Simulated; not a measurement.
# CoO: what the fields show

The calculation's input:

```
crystal:
  lattice:
    - [3.0573632232, 0.0, 0.0]
    - [-1.5286816116, 2.6477542199, 0.0]
    - [0.0, 0.0, 5.2148445905]
  atoms:
    - { symbol: Co, position: [0.0, 0.0, 0.0075782111], spin: -2.02 }
    - { symbol: Co, position: [0.3333333333, 0.6666666667, 0.5075775439], spin: 2.02 }
    - { symbol: O, position: [0.0, 0.0, 0.3674228503], spin: 0.14 }
    - { symbol: O, position: [0.3333333333, 0.6666666667, 0.8674223947], spin: -0.14 }
basis:
  ecutwfc: 420
kpoints:
  mp_grid: { grid: [18, 18, 8] }
hamiltonian:
  xc: pbesol
scf:
  occupations: { method: gaussian, width: 0.1 }
output:
  forces: true
  stress: true
  eigenvalues: true
  populations: true
  write_density: true
  write_potential: true
  elf: true
  volumetric_format: npy
magnetization:
  spin_polarized: true
relax:
  adjacent_minimum: "off"
  f_tol: 0.005
  max_steps: 80
  cell: { stress_tol: 0.05 }
```

Launched as:

```sh
dft run input.yaml --threads 1 --pin off --max-ram 2560MiB --backend cpu --events-out ev --progress --plain --runs-dir out
```

Below, planes, directions and counts refer to the cell of the magnetic structure (a = 3.05 Å, b = 3.05 Å, c = 5.25 Å, α = 90.00°, β = 90.00°, γ = 120.00°).

The fields are those of the run's last geometry, not of the input's.

Space group P6₃mc; a cell that goes back to a database of computed crystals (as listed there, or changed since), not necessarily the ambient phase; spin-polarised.

All numbers below come from an electronic-structure code, DFT PBEsol, scalar-relativistic, plane waves, PAW.

In a PAW calculation such maps are meaningful between the atoms, not at the nuclei.

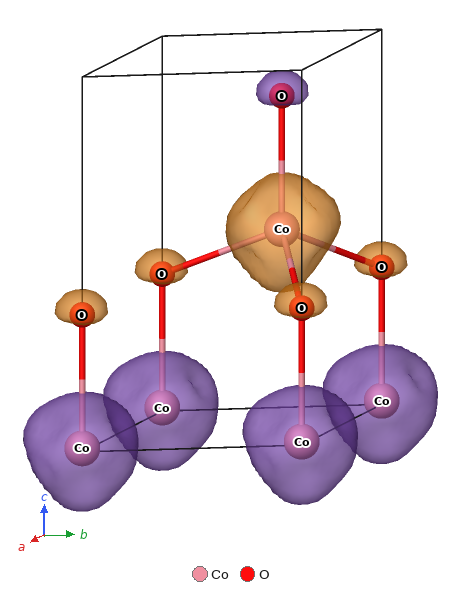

Figure 1. Isosurfaces of the spin density at +0.2 (orange) and −0.2 e/Å³ (purple), seen slightly off an axis. Sticks mark near contacts.

### Which atoms carry the moments, and with what signs?

The largest spin moments sit on Co: +1.9 μB and −1.9 μB in one cell of 4 atoms, with smaller moments on other sites: O (±0.14 μB): antiferromagnetic in this solution, which needn't be the ground state, with some nearest magnetic neighbours parallel and some opposed. The cell of the calculation (4 atoms) carries 0.0 μB of net spin moment.

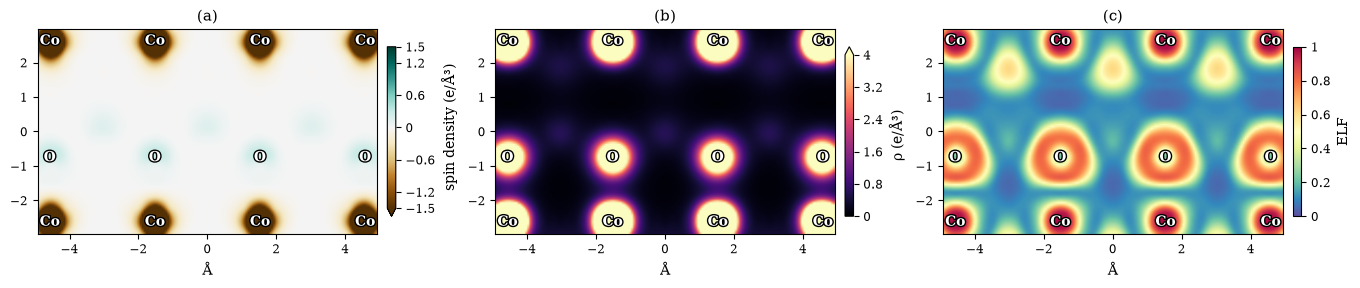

Figure 2. (a) spin density (up minus down); (b) valence charge density (pseudo); (c) electron localisation function on the (010) plane of the cell of the magnetic structure.

### Describe what can be read from this map.

The plane passes through Co and O nuclei. Atoms just off the plane (Co, 0.9 Å away and O, 0.9 Å away) can leave unmarked features too. Co–O (1.87 Å): ρ at the midpoint is about 0.86 e/Å³; the ELF peaks at about 0.85 in the valence shell of O, 0.6 Å from its nucleus, and is about 0.20 at the midpoint; no shared electron pair shows on this line. Between the atoms the lowest density in this plane is 0.06 e/Å³. The features right at Co lie inside the PAW spheres, where the map follows smoothed inner orbitals and isn't to be read closely.

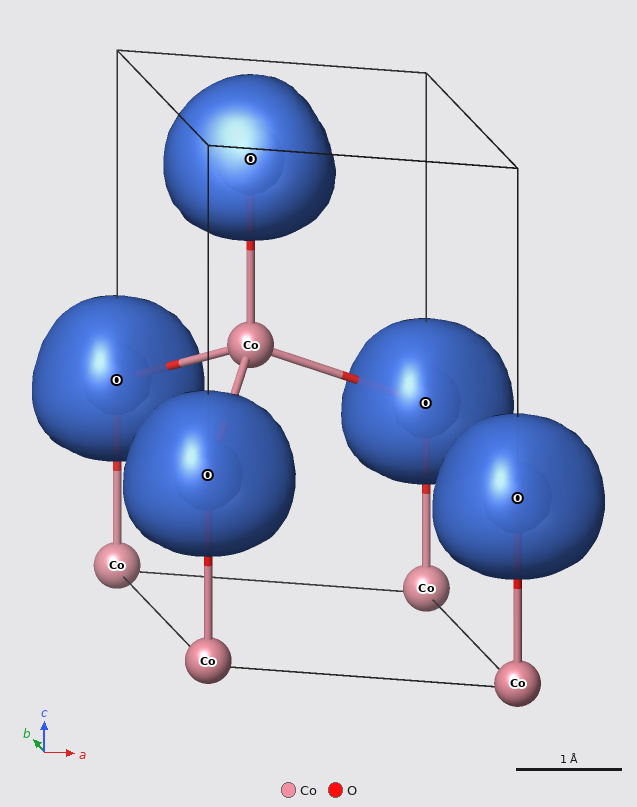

Figure 3. Isosurface of the electron localisation function at 0.65 (blue), seen slightly off an axis. Core shells and regions of very low density are left out. Sticks mark near contacts.

### What do the ELF domains correspond to?

At this value the surface marks out two regions wrapped around O (the valence shell of each), counted in one cell of 4 atoms. Any copies at cell faces, edges or corners count once.


 Co–O (1.92 Å): the ELF peaks at about 0.85 in the valence shell of O, 0.6 Å from its nucleus, and is about 0.20 at the midpoint (no shared electron pair shows on this line).

### Does the calculation make it a metal, or give it a gap?

It has no gap at the Fermi level in this calculation; for some compounds with open d or f shells that is a failure of the functional, or of the magnetic order tried, and not a property.
